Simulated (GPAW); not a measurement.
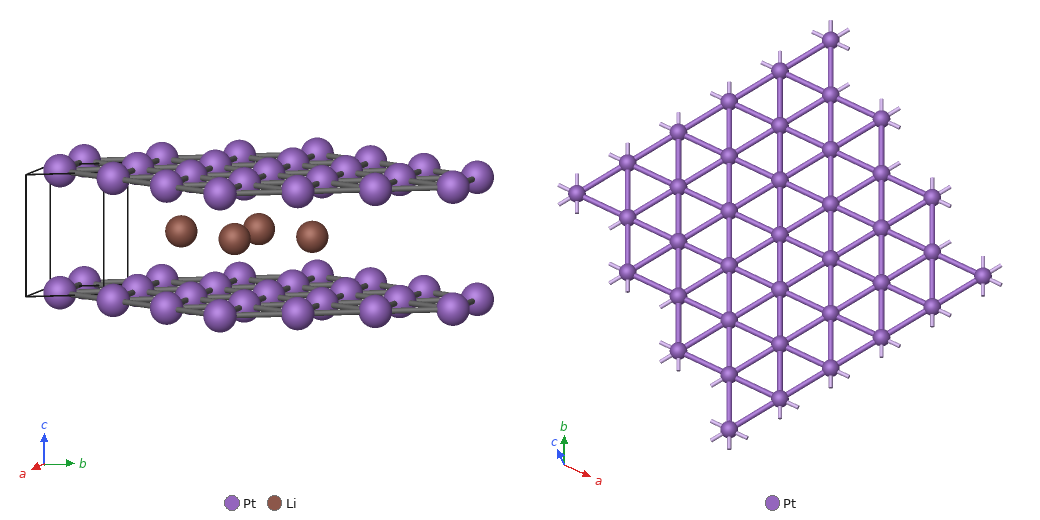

Left: the structure. Right: its underlying net. Nodes are coloured by element. One layer is drawn. Short stubs are edges that leave the cut-out.

The compound is LiPt (space group P-6m2, No. 187), taken as an entry of the Crystallography Open Database, as set up for an electronic-structure calculation.

Bonds are taken as Pt–Pt below 3.1 Å; Li is left out of the net, as the electropositive filling of the structure. The graph is simplified in the usual way: terminal and isolated atoms are pruned, two-connected atoms become edges.

The result is a uninodal 6-connected, two-periodic (layers) net: Pt is a 6-connected node. It is the hxl net, known from the triangular lattice. The layers lie parallel to (001).

| node | links | point symbol | coordination sequence |
| --- | --- | --- | --- |
| Pt | 6 | 3⁶·4⁶·5³ | 6 12 18 24 |

The PBE single point behind this (2 atoms in its input) took 12 s of wall time on one thread of AMD EPYC 9R45 (Zen 5). The host was shared with other jobs, which can slow a run.
